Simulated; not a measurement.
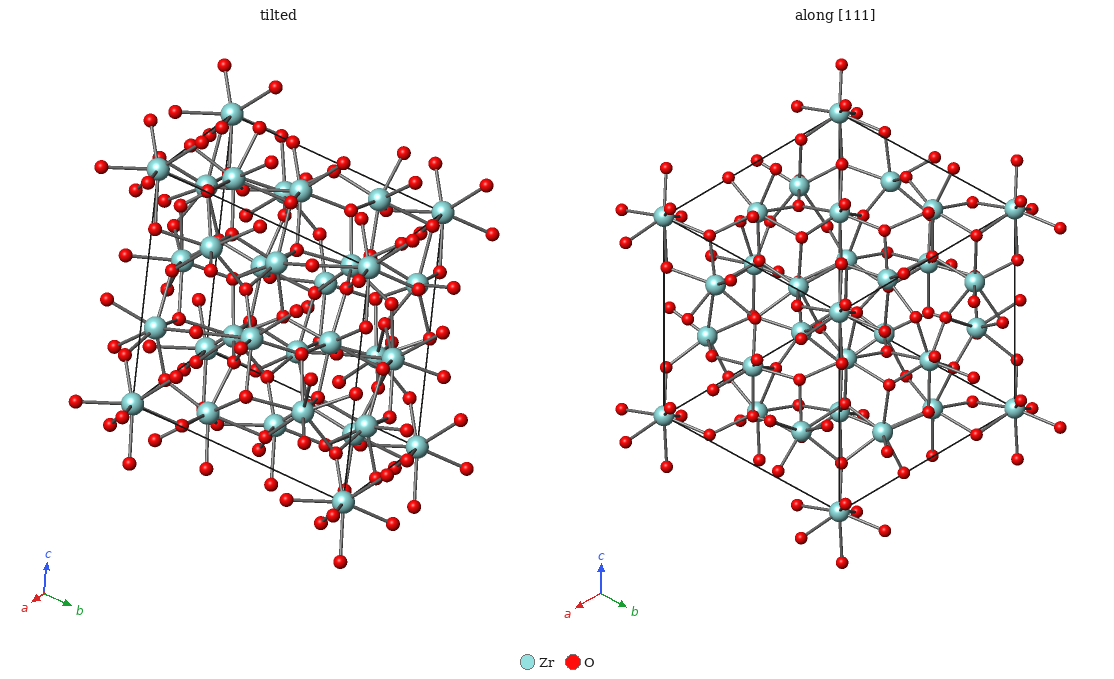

Ball-and-stick model, viewed slightly off an axis and along [111]. The edges of the simulation cell are marked. Some neighbours outside the box are added.

Notes on the structure:

- The structure is one of Zr₁₆O₃₃.
- Symmetry: P1 (translations only).
- The cell has 49 atoms, namely 16 Zr, 33 O.

Its origin is a structure listed in the Materials Project, repeated into a supercell with a point defect put in. The atoms were relaxed in a fixed cell with DFT PBE, scalar-relativistic, plane waves, PAW.

A run of the PBE relaxation behind this (49 atoms in its input) took 12 min of wall time on 4 threads of AMD EPYC 7R43 (Zen 3), with a peak memory of 3.1 GiB. The host was shared, and the program was a development build.
